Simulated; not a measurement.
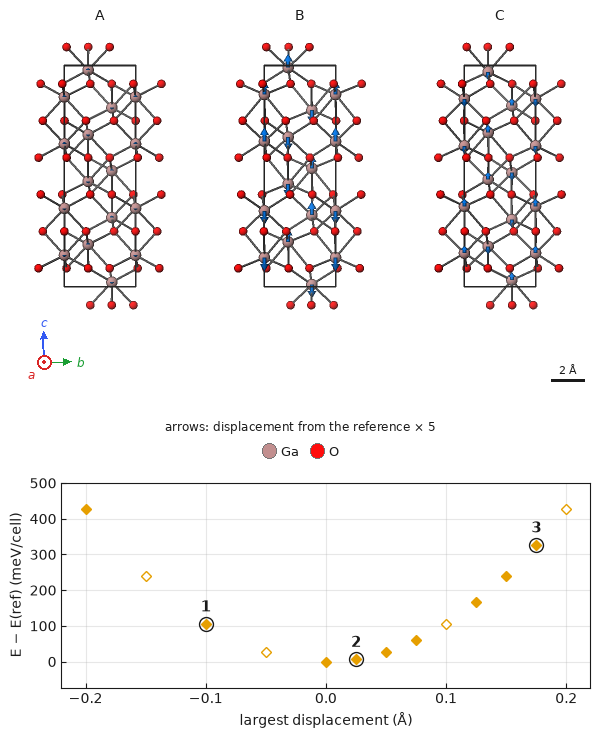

Crystalline Ga2O3 (R-3c): a normal mode at the zone centre is frozen in with the cell fixed, the amplitude being the largest displacement of an atom. The frames are shuffled; the numbered points of the plot belong to them. Hollow markers are points alike by symmetry, not computed again. A ball-and-stick model of the conventional cell (3 times the calculation's cell), repeated 1 × 1 × 1 with one cell outlined, seen along the a axis. Blue arrows: displacements from the reference. Lengths and directions refer to the drawn axes.

These are results of DFT PBE, scalar-relativistic, plane waves, PAW, not measurements. (plane-wave cutoff 420 eV; k-point mesh 6 × 6 × 6; occupations gaussian; smearing width 0.05 eV; no spin polarisation). Energies (free energies at the smearing named) are counted from the relaxed crystal.

Q: Which frame belongs to which numbered point?

A: Point 1 is frame C (the amplitude −0.10 Å, 106 meV/cell); 2 is frame A (the amplitude 0.025 Å, 7 meV/cell); 3 is frame B (the amplitude 0.175 Å, 327 meV/cell). The harmonic wavenumber of the mode is 143 cm⁻¹, a stable vibration. The lowest computed point lies at the amplitude 0.00 Å (0 meV/cell). The end points stand at 429 meV/cell (−0.20 Å) and 429 meV/cell (0.20 Å). The well is symmetric. At the highest point the shortest interatomic distance is 1.90 Å, against 1.95 Å in the reference. The distortion takes the space group from R-3c to R-3.

Wall times, where recorded: PBE single point (9 runs, 10 atoms), 6.6 to 9.1 s each; PBE phonon run, 2.5 min. They ran on 2 threads of Arm Neoverse V2 or Intel Xeon Platinum 8259CL (Skylake/Cascade Lake). Launch command: `dft run input.yaml --threads 2 --pin off --max-ram 5120MiB --backend cpu --events-out ev --progress --plain --runs-dir out`. The times give a sense of scale, and aren't a controlled comparison. The hosts were shared, so the times are rough. The program was a development build.
